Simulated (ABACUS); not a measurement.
**Electronic-structure run of CdTe (part 1 of 2)**

CdTe (2 atoms in the cell), computed with Kohn-Sham DFT of a periodic cell, revTPSS, SG15 ONCV 1.2 PBE, no spin polarisation (ABACUS 3.10.1).

The structure derives from an entry of the Crystallography Open Database.

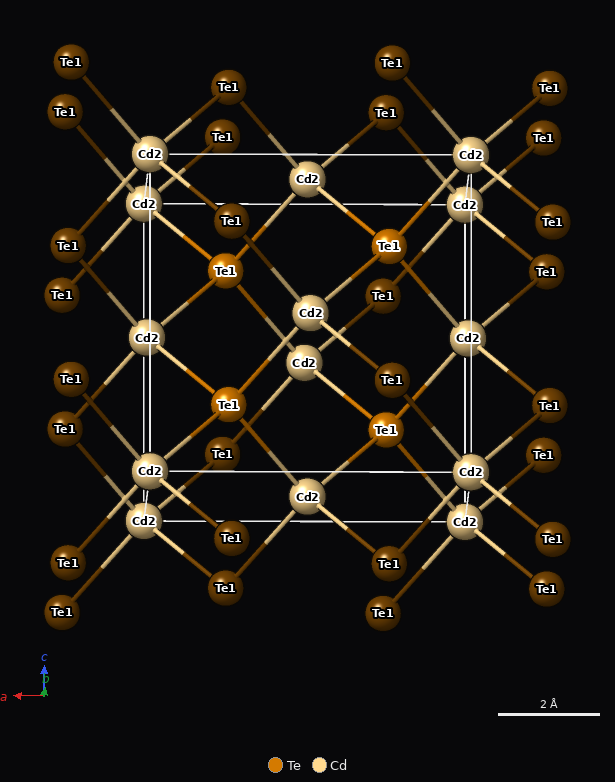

**Figure 1.** The input geometry (ball-and-stick view of the cell 4 times as large as that of the calculation, set on its symmetry axes, seen at an oblique angle; neighbours outside the cell are drawn fainter; atoms are numbered from 1 in the order of the input). Near neighbours in the crystal (not all of them lie inside the picture): Te has 4 Cd at 2.78 Å; Cd has 4 Te at 2.78 Å.

**Input**
```
INPUT_PARAMETERS
suffix              CdTe
calculation         scf
basis_type          pw
pseudo_dir          ./
symmetry            1
dft_functional      MGGA_X_REVTPSS+MGGA_C_REVTPSS
ecutwfc             119
pseudo_rcut         10
nspin               1
nbands              28
ks_solver           dav
smearing_method     fd
smearing_sigma      0.00367493
scf_thr             1e-08
scf_nmax            100
mixing_type         broyden
mixing_beta         0.7
cal_force           1
cal_stress          1
mixing_tau          1
out_chg             1
out_pot             2
out_elf             1
```

**File STRU**
```
ATOMIC_SPECIES
Te 127.6000 Te_ONCV_PBE-1.2.upf
Cd 112.4140 Cd_ONCV_PBE-1.2.upf

LATTICE_CONSTANT
1.8897261246

LATTICE_VECTORS
0.0000000000 3.2050000000 3.2050000000
3.2050000000 0.0000000000 3.2050000000
3.2050000000 3.2050000000 0.0000000000

ATOMIC_POSITIONS
Cartesian

Te
0.0
1
4.8075000000 4.8075000000 4.8075000000 1 1 1

Cd
0.0
1
0.0000000000 0.0000000000 0.0000000000 1 1 1
```

**File KPT**
```
K_POINTS
0
Gamma
4 4 4 0 0 0
```

Launched with:
```bash
OMP_NUM_THREADS=1 mpirun -np 4 abacus > log
```

**What the program printed**
```
ABACUS v3.10.1

               Atomic-orbital Based Ab-initio Computation at UStc

 ------------------------------------------------------------------------------------

 READING GENERAL INFORMATION
                           global_out_dir = OUT.CdTe/
                           global_in_card = INPUT
                               pseudo_dir = ./
                              orbital_dir =
                                    DSIZE = 4
                                    GSIZE = 1

 READING UNITCELL INFORMATION
                                    ntype = 2
                  lattice constant (Bohr) = 1.88973
              lattice constant (Angstrom) = 1

 READING ATOM TYPE 1
                               atom label = Te
                      L=0, number of zeta = 1
                      L=1, number of zeta = 1
                      L=2, number of zeta = 1
             number of atom for this type = 1

 READING ATOM TYPE 2
                               atom label = Cd
                      L=0, number of zeta = 1
                      L=1, number of zeta = 1
                      L=2, number of zeta = 1
             number of atom for this type = 1

                        TOTAL ATOM NUMBER = 2
CARTESIAN COORDINATES ( UNIT =       1.889726124600 Bohr ).
    atom                   x                   y                   z     mag                  vx                  vy                  vz
tauc_Te1            4.8075000000        4.8075000000        4.8075000000  0.0000        0.0000000000        0.0000000000        0.0000000000
tauc_Cd1            0.0000000000        0.0000000000        0.0000000000  0.0000        0.0000000000        0.0000000000        0.0000000000

                          Volume (Bohr^3) = 444.335
                             Volume (A^3) = 65.8436

 Lattice vectors: (Cartesian coordinate: in unit of a_0)
                   +0              +3.205              +3.205
               +3.205                  +0              +3.205
               +3.205              +3.205                  +0
 Reciprocal vectors: (Cartesian coordinate: in unit of 2 pi/a_0)
            -0.156006           +0.156006           +0.156006
            +0.156006           -0.156006           +0.156006
            +0.156006           +0.156006           -0.156006
 The esolver type has been set to : ksdft_pw

                PAO radial cut off (Bohr) = 10

 Read in pseudopotential file is Te_ONCV_PBE-1.2.upf
                     pseudopotential type = NC
          exchange-correlation functional = PBE
                 nonlocal core correction = 0
                        valence electrons = 16
                                     lmax = 2
                           number of zeta = 0
                     number of projectors = 6
                           L of projector = 0
                           L of projector = 0
                           L of projector = 1
                           L of projector = 1
                           L of projector = 2
                           L of projector = 2
 XC functional updated to : MGGA_X_REVTPSS+MGGA_C_REVTPSS
          exchange-correlation functional = MGGA_X_REVTPSS+MGGA_C_REVTPSS
                PAO radial cut off (Bohr) = 10

 Read in pseudopotential file is Cd_ONCV_PBE-1.2.upf
                     pseudopotential type = NC
          exchange-correlation functional = PBE
                 nonlocal core correction = 0
                        valence electrons = 20
                                     lmax = 2
                           number of zeta = 0
                     number of projectors = 6
                           L of projector = 0
                           L of projector = 0
                           L of projector = 1
                           L of projector = 1
                           L of projector = 2
                           L of projector = 2
 XC functional updated to : MGGA_X_REVTPSS+MGGA_C_REVTPSS
          exchange-correlation functional = MGGA_X_REVTPSS+MGGA_C_REVTPSS
     initial pseudo atomic orbital number = 0

 SETUP THE ELECTRONS NUMBER
            electron number of element Te = 16
      total electron number of element Te = 16
            electron number of element Cd = 20
      total electron number of element Cd = 20
            AUTOSET number of electrons:  = 36
                           occupied bands = 18
                                   NBANDS = 28
                                   NLOCAL = 18

%%%%%%%%%%%%%%%%%%%%%%%%%%%%%%%%%%%%%%%%%%%%%%%%%%%%%%%%%%%%%%%%%%%%%%%%%%%%%%%%%%%%%%%%%%%%%%%%%%%%%%%%%%
 Warning: the number of valence electrons in pseudopotential > 6 for Te: [Kr] 4d10 5s2 5p4
 Warning: the number of valence electrons in pseudopotential > 12 for Cd: [Kr] 4d10 5s2
 Pseudopotentials with additional electrons can yield (more) accurate outcomes, but may be less efficient.
 If you're confident that your chosen pseudopotential is appropriate, you can safely ignore this warning.
%%%%%%%%%%%%%%%%%%%%%%%%%%%%%%%%%%%%%%%%%%%%%%%%%%%%%%%%%%%%%%%%%%%%%%%%%%%%%%%%%%%%%%%%%%%%%%%%%%%%%%%%%%

 SETUP THE PLANE WAVE BASIS
 energy cutoff for charge/potential (unit:Ry) = 476
            fft grid for charge/potential = [ 60, 60, 60 ]
                        fft grid division = [ 1, 1, 1 ]
        big fft grid for charge/potential = [ 60, 60, 60 ]
                                     nbxx = 54000
                                     nrxx = 54000

 SETUP PLANE WAVES FOR CHARGE/POTENTIAL
                    number of plane waves = 78031
                         number of sticks = 2407

 PARALLEL PW FOR CHARGE/POTENTIAL
     PROC   COLUMNS(POT)             PW
        1            602          19509
        2            602          19509
        3            601          19506
        4            602          19507
 --------------- sum -------------------
        4           2407          78031
                            number of |g| = 592
                                  max |g| = 43.0295
                                  min |g| = 0.0730138

----------- Double Check Mixing Parameters Begin ------------
mixing_type: broyden
mixing_beta: 0.7
mixing_gg0: 1
mixing_gg0_min: 0.1
mixing_ndim: 8
----------- Double Check Mixing Parameters End ------------

 LATTICE VECTORS: (CARTESIAN COORDINATE: IN UNIT OF A0)
                   +0              +3.205              +3.205
               +3.205                  +0              +3.205
               +3.205              +3.205                  +0
                       right hand lattice = 1
                                   NORM_A = 4.53255
                                   NORM_B = 4.53255
                                   NORM_C = 4.53255
                           ALPHA (DEGREE) = 60
                           BETA  (DEGREE) = 60
                           GAMMA (DEGREE) = 60

 The lattice vectors have been changed (STRU_SIMPLE.cif)

(for optimal symmetric configuration:)
                             BRAVAIS TYPE = 3
                     BRAVAIS LATTICE NAME = 03. Cubic F (face-centered)
                                    ibrav = 3
                                    IBRAV = 3
                                  BRAVAIS = FACE CENTERED CUBIC
                       LATTICE CONSTANT A = 6.41
Original cell was already a primitive cell.
                        ROTATION MATRICES = 48
              PURE POINT GROUP OPERATIONS = 24
                   SPACE GROUP OPERATIONS = 24
                                       C2 = 3
                                       C3 = 8
                                       C4 = 0
                                       C6 = 0
                                       S1 = 6
                                       S3 = 0
                                       S4 = 6
                                       S6 = 0
                              POINT GROUP = T_d
                                       C2 = 3
                                       C3 = 8
                                       C4 = 0
                                       C6 = 0
                                       S1 = 6
                                       S3 = 0
                                       S4 = 6
                                       S6 = 0
               POINT GROUP IN SPACE GROUP = T_d

 SETUP K-POINTS
                                    nspin = 1
                   Input type of k points = Monkhorst-Pack(Gamma)
                                   nkstot = 64
                       right hand lattice = 1
(for reciprocal lattice: )
                             BRAVAIS TYPE = 2
                     BRAVAIS LATTICE NAME = 02. Cubic I (body-centered)
                                    ibrav = 2
                       right hand lattice = 1
(for k-lattice: )
                             BRAVAIS TYPE = 2
                     BRAVAIS LATTICE NAME = 02. Cubic I (body-centered)
                                    ibrav = 2
                       right hand lattice = 1
                        ROTATION MATRICES = 48
                               nkstot_ibz = 8
K-POINTS REDUCTION ACCORDING TO SYMMETRY
     IBZ    DIRECT_X    DIRECT_Y    DIRECT_Z  WEIGHT  ibz2bz
       1  0.00000000  0.00000000  0.00000000  0.0156       0
       2  0.25000000  0.25000000  0.25000000  0.1250       1
       3  0.50000000  0.50000000  0.50000000  0.0625       2
       4  0.25000000  0.25000000  0.00000000  0.0938       5
       5  0.50000000  0.50000000  0.25000000  0.3750       6
       6  0.50000000  0.25000000  0.25000000  0.1875       7
       7  0.50000000  0.50000000  0.00000000  0.0469      10
       8  0.50000000  0.25000000 -0.25000000  0.0938      27

                               nkstot now = 8
[... K-POINTS DIRECT COORDINATES: 8 rows ...]

           k-point number in this process = 8
       minimum distributed K point number = 8
[... stars of the k points ...]

[... K-POINTS CARTESIAN COORDINATES: 8 rows ...]

[... K-POINTS DIRECT COORDINATES: 8 rows ...]

 SETUP PLANE WAVES FOR WAVE FUNCTIONS
     energy cutoff for wavefunc (unit:Ry) = 119
              fft grid for wave functions = [ 60, 60, 60 ]
                    number of plane waves = 11311
                         number of sticks = 673

 PARALLEL PW FOR WAVE FUNCTIONS
     PROC   COLUMNS(POT)             PW
        1            167           2828
        2            168           2828
        3            169           2827
        4            169           2828
 --------------- sum -------------------
        4            673          11311

 SETUP NONLOCAL PSEUDOPOTENTIALS IN PLANE WAVE BASIS
 Te non-local projectors:
 projector 1 L=0
 projector 2 L=0
 projector 3 L=1
 projector 4 L=1
 projector 5 L=2
 projector 6 L=2
 Cd non-local projectors:
 projector 1 L=0
 projector 2 L=0
 projector 3 L=1
 projector 4 L=1
 projector 5 L=2
 projector 6 L=2
      TOTAL NUMBER OF NONLOCAL PROJECTORS = 36

 Init Non-Local PseudoPotential table :
 Init Non-Local-Pseudopotential done.

                                     npwx = 2437

 -------------------------------------------
 SELF-CONSISTENT
 -------------------------------------------
                                 init_chg = atomic

 PW ALGORITHM --------------- ION=   1  ELEC=   1--------------------------------
 Notice: Threshold on eigenvalues was too large.
 hsover_error=0.36 > DRHO=0.0865793
 Origin diag ethr = 0.01
 New diag ethr = 0.000240498

 Density error is 0.0855816590019
                          Error Threshold = 0.000240498082819
----------------------------------------------------------
     Energy           Rydberg                 eV
----------------------------------------------------------
 E_KohnSham     -484.9049653713      -6597.4705175418
 E_Harris       -485.9486295724      -6611.6702974760
 E_Fermi        0.6866785914         9.3427415378
----------------------------------------------------------

 PW ALGORITHM --------------- ION=   1  ELEC=   2--------------------------------

 Density error is 0.0121927731931
                          Error Threshold = 0.000237726830561
----------------------------------------------------------
     Energy           Rydberg                 eV
----------------------------------------------------------
 E_KohnSham     -484.9998827939      -6598.7619353293
 E_Harris       -483.3435437380      -6576.2262863491
 E_Fermi        0.6912743294         9.4052697608
----------------------------------------------------------

 PW ALGORITHM --------------- ION=   1  ELEC=   3--------------------------------

 Density error is 0.000892248464216
                          Error Threshold = 3.38688144252e-05
----------------------------------------------------------
     Energy           Rydberg                 eV
----------------------------------------------------------
 E_KohnSham     -485.0122556446      -6598.9302765993
 E_Harris       -484.7995949997      -6596.0368800878
 E_Fermi        0.6943181422         9.4466829585
```
